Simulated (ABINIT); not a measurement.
System: zincblende MgTe, space group F-43m (No. 216), 2 atoms in the primitive cell.

```xyz
2
Lattice="0.0000 3.2320 3.2320 3.2320 0.0000 3.2320 3.2320 3.2320 0.0000" Properties=species:S:1:pos:R:3 pbc="T T T"
Te    1.6160    1.6160    1.6160
Mg    0.0000    0.0000    0.0000
```

Computed with ABINIT 10.8.3 (patched build): LDA, JTH PAW LDA v2.0, no spin polarisation, no spin-orbit coupling, 7×7×7 k mesh, 517 eV cutoff, Fermi-Dirac smearing of 0.05 eV.

Predict the main features of the band structure. The path is Γ–X–W–K–Γ–L–U–W–L–K.

A semiconductor. The gap along this path is 2.19 eV and direct: both edges lie at Γ. Three bands meet at the valence-band top at Γ: it is triply degenerate (spin aside). The top valence band spans 1.5 eV and the lowest conduction band 2.3 eV. The direct gaps are 4.28 eV at U, 3.47 eV at L and 2.19 eV at Γ.

Spin-orbit coupling is left out, which matters for Te. LDA, GGA and most meta-GGA functionals understate gaps. The usual form of MgTe is wurtzite or NiAs-type.

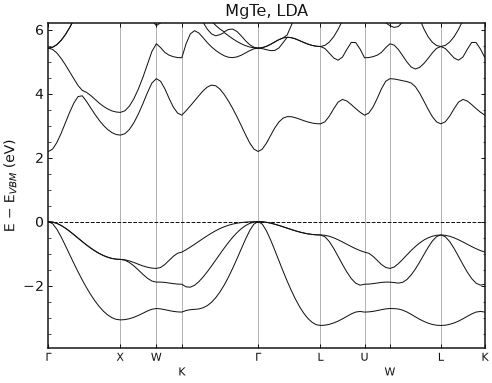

Band structure. Energies are counted from the top of the valence band. The path runs straight from each named point to the next.

Timing: the LDA band structure behind this (2 atoms in its input) needed 75 s (wall time) on one thread of Arm Neoverse V1. Command: `abinit run.abi > log 2>&1`. The host was shared with other jobs, which can slow a run.
